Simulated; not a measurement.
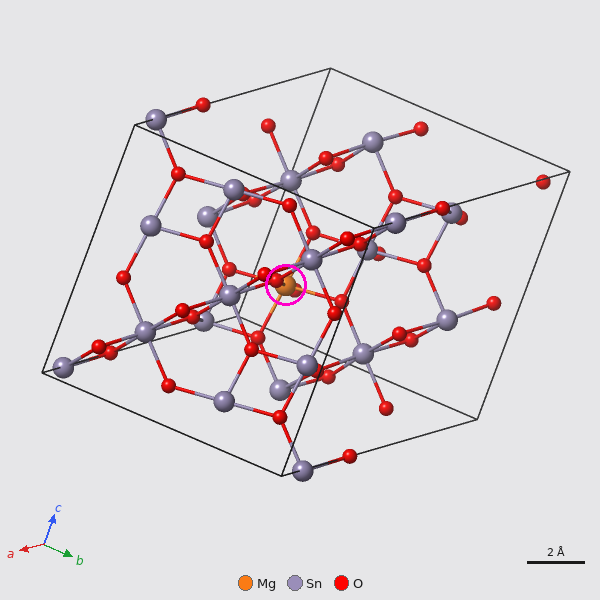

The image is a ball-and-stick drawing of a crystal, viewed from a general direction. Lines trace the edges of the supercell. The host is SnO₂, in a cell of 48 sites, and the cell carries a charge of -2. A ring marks the defect's site.

> Name the defect and give its surroundings.

Magnesium on a tin site (a substitutional impurity). It is bonded to six O in a distorted octahedral arrangement at about 2.1 Å.

The atoms were relaxed in the host's cell with DFT PBE, scalar-relativistic, plane waves, PAW.

The PBE relaxation behind this (48 atoms in its input) took 76 s (wall time) on 4 threads of Arm Neoverse V1, with a peak memory of 2.8 GiB. The machine was shared, so the time is rough. The program was a development build.
